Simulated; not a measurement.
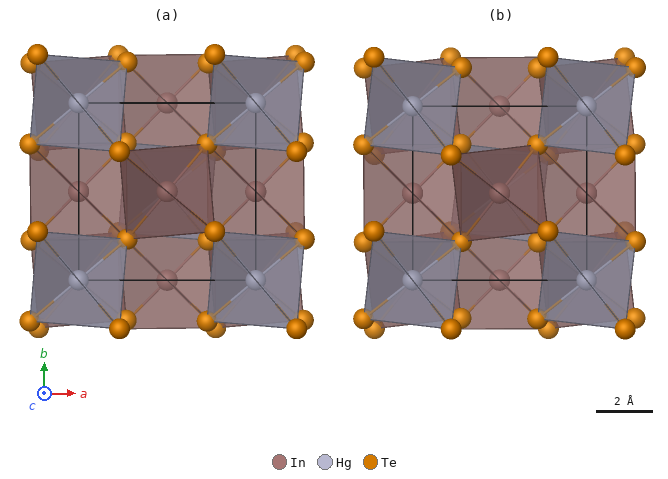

The structure of crystalline In2HgTe4 (built on the database structure type) before (left) and after (right) a relaxation, at one scale.

The picture is a polyhedral view of the conventional cell (2 times the calculation's cell), seen along the c axis. Lengths and directions refer to the drawn axes.

Level of theory: DFT, PBEsol, plane waves, PAW.

Input
```yaml
crystal:
  lattice:
    - [-3.1760658678, 3.1760658678, 6.2973717233]
    - [3.1760658678, -3.1760658678, 6.2973717233]
    - [3.1760658678, 3.1760658678, -6.2973717233]
  atoms:
    - { symbol: In, position: [0.25, 0.75, 0.5] }
    - { symbol: In, position: [0.5, 0.5, 0.0] }
    - { symbol: Hg, position: [0.0, 0.0, 0.0] }
    - { symbol: Te, position: [0.86261448, 0.36810129, 0.95697917] }
    - { symbol: Te, position: [0.41112212, 0.90563531, 0.04302083] }
    - { symbol: Te, position: [0.09436469, 0.13738552, 0.50548681] }
    - { symbol: Te, position: [0.63189871, 0.58887788, 0.49451319] }
kpoints:
  mp_grid: { grid: [6, 6, 6] }
hamiltonian:
  xc: pbesol
scf:
  occupations: { method: fermi_dirac, width: 0.03 }
relax:
  f_tol: 0.01
  cell: {}
  max_steps: 120
```

Command:
```bash
dft run input.yaml --threads 2 --pin off --max-ram 20275MiB --backend cpu --events-out ev --progress --plain --runs-dir out
```

Question: What changed between the two?

Answer: After 3 accepted moves (4 points after the start) the energy has fallen by 7.9 meV per atom. Largest force component: 0.077 eV/Å at the start, 0.0017 eV/Å at the end. Pressure: −1.03 GPa at the start and −0.01 GPa at the end. At 1 point the geometry stayed and the basis and grid were re-selected for the new cell (energy shift of 0.3 meV per atom at most each time). The largest moves relative to the cell, 0.080 Å, are those of Te4, Te5, Te6 and Te7. Te7 goes along [−2 3 −1]. In and Hg stay in place. Cell: a = b 6.352 → 6.238 Å (−1.8 %), c 12.595 → 12.386 Å (−1.7 %). Volume −5.1 %. Near-neighbour distances that change, for instance: Hg3–Te4 2.857 → 2.826 Å, In2–Te4 2.818 → 2.806 Å, In1–Te4 2.825 → 2.819 Å. Among the angles between lasting bonds that change: Te4–In1–Te5 119.4° → 122.1°, In1–Te4–In2 104.8° → 102.8°. The space group stays I-4 (No. 82).

Time and hardware: the PBEsol relaxation behind this (7 atoms in its input) took 78 s of wall time on 2 threads of AMD EPYC 7R13 (Zen 3), with a peak memory of 0.86 GiB. The host was shared, so the time is rough. The program was a development build.
